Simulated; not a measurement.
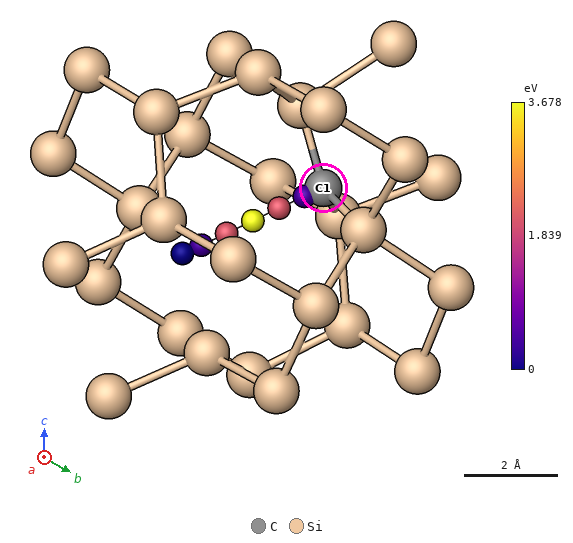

NEB run on a defect cell of composition Si30C (31 atoms in the cell). Images are numbered from 0 (start) to 6 (end). The start is drawn whole; smaller spheres mark the moving atoms (C) in the later images, joined by lines and coloured by the energy of the image relative to the start. A ball-and-stick model of the atoms within 5.3 Å of the middle of the path, seen along the a axis. The moving atom is ringed, with any periodic copies. Bonds to atoms that aren't drawn are left out.

Level of theory: DFT PBE, scalar-relativistic, plane waves, PAW. Set-up: plane-wave cutoff 420 eV; k-point mesh 2 × 2 × 2; Gaussian smearing 0.02 eV; 5 movable images; climbing image.

Question: Describe the path and its energy.

Answer: The C atom travels furthest, 3.40 Å from end to end, roughly along [−1 −2 −2], on a straight line. At the highest image its nearest neighbour (Si) is 2.52 Å away, against 1.88 Å at the start, and the surrounding atoms stand up to 0.32 Å off the mean of their end positions. Breaking: 3 C–Si (1.88–1.89 → 4.18–4.38 Å). Forming: 3 C–Si (4.18–4.38 → 1.88–1.89 Å). The two ends have the same energy, and the highest point, image 3, lies 3.68 eV above the start. The band is converged.

Run time: the PBE path search behind this (31 atoms in its input) took 8.9 min of wall time on 4 threads of Intel Xeon at 2.5 GHz (Skylake/Cascade Lake), with a peak memory of 2.8 GiB. The command was `dft run input.yaml --threads 4 --pin off --max-ram 10240MiB --backend cpu --events-out ev --progress --plain --runs-dir out`. The host was shared, and the program was a development build.
